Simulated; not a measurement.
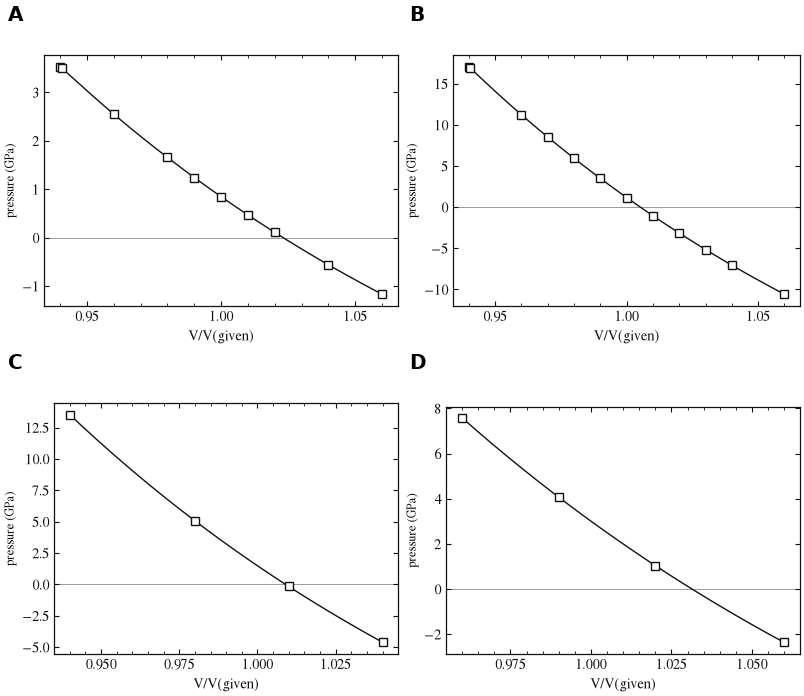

Each panel shows the pressure against V/V(given) for one of these solids: BaTiO₃, Pm-3m (No. 221), 12.9 Å³/atom; Mg, Fm-3m (No. 225), 22.6 Å³/atom; ZrC, Fm-3m (No. 225), 13.0 Å³/atom; ZrS₂, P-3m1 (No. 164), 22.3 Å³/atom.

Computed with an electronic-structure code: periodic Kohn-Sham DFT of a crystal at fixed atoms, scaled to the stated factor times the given cell; pressure positive in compression, energy less spherical unpolarised free atoms. Level: PBE.

> Match the panels to the solids.

A is Mg (pressure from −1.168 GPa to 3.532 GPa); B is ZrC (pressure from −10.6 GPa to 17.1 GPa); C is BaTiO₃ (pressure from −4.6 GPa to 13.5 GPa); D is ZrS₂ (pressure from −2.364 GPa to 7.580 GPa).

For BaTiO₃, limits of the calculation: field gradient without spin-orbit coupling on heavy atoms; no spin-orbit coupling on heavy atoms.

For ZrS₂, limits of the calculation: the atomic fractions, and in a volume scan the shape, are frozen while scaling, which makes layered, chain and framework solids too stiff.

Cost: 30 timed runs behind this took 1.8 to 11 s of wall time each (median 2.8 s), on 1 to 2 threads of various Arm Neoverse and Intel Xeon processors. The hosts were shared, so the times are rough. The program was a development build.
